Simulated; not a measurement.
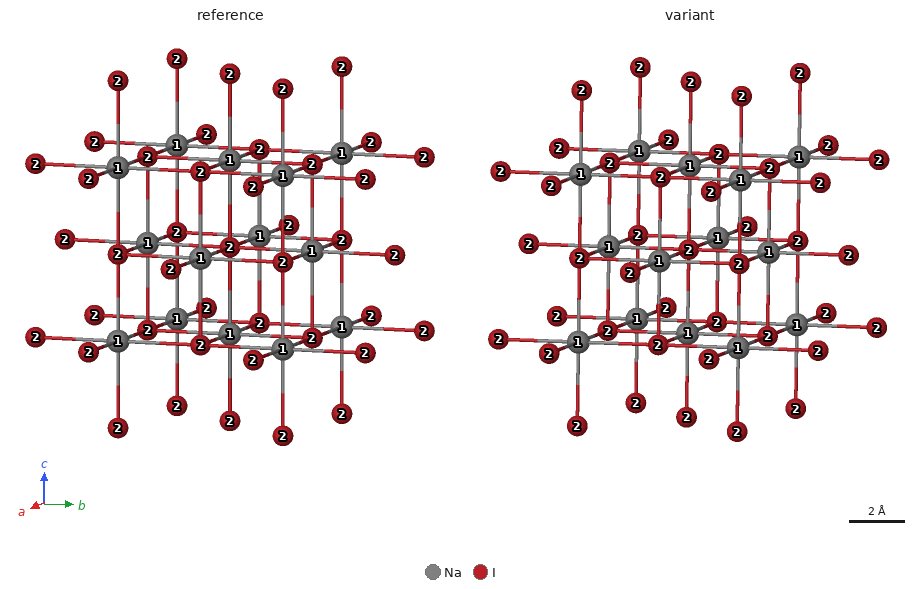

Left: a symmetric starting cell of NaI. Right: the same structure after one change, at the same scale. A ball-and-stick model of the conventional cell (4 times the calculation's cell), seen slightly off an axis. Lengths and directions refer to the drawn axes.

All numbers below come from DFT PBE, scalar-relativistic, plane waves, PAW. (plane-wave cutoff 420 eV; k-point mesh 6 × 6 × 6; occupations gaussian; smearing width 0.02 eV; no spin polarisation)

### What distinguishes the right structure from the left one?

The cell is strained by −1.4 % along [1 −1 −1] and −4.4 % across it (volume −10.0 %), the atoms keeping their fractional coordinates. No relaxation follows. The starting cell wasn't computed here and needn't be at equilibrium, so pressure and forces aren't due to the change alone.

### And its effect?

Among the bonded contacts that change: I–Na 3.236 → 3.125 Å. The space group (tolerance 0.01 Å) goes from Fm-3m (No. 225) to R-3m (No. 166). The pressure is 2.7 GPa (not all of it need come from the change, since the unchanged cell can be under pressure at this level too). The principal stresses (compression positive) are 2.4 GPa along [1 −1 −1] and 2.9 GPa across it. All forces vanish by symmetry.

Cost: the PBE single point behind this (2 atoms in its input) took 4.6 s of wall time on one thread (processor not recorded). Launch command: `dft run input.yaml --threads 1 --pin off --max-ram 1331MiB --backend cpu --events-out ev --progress --plain --runs-dir out`. The program was a development build.
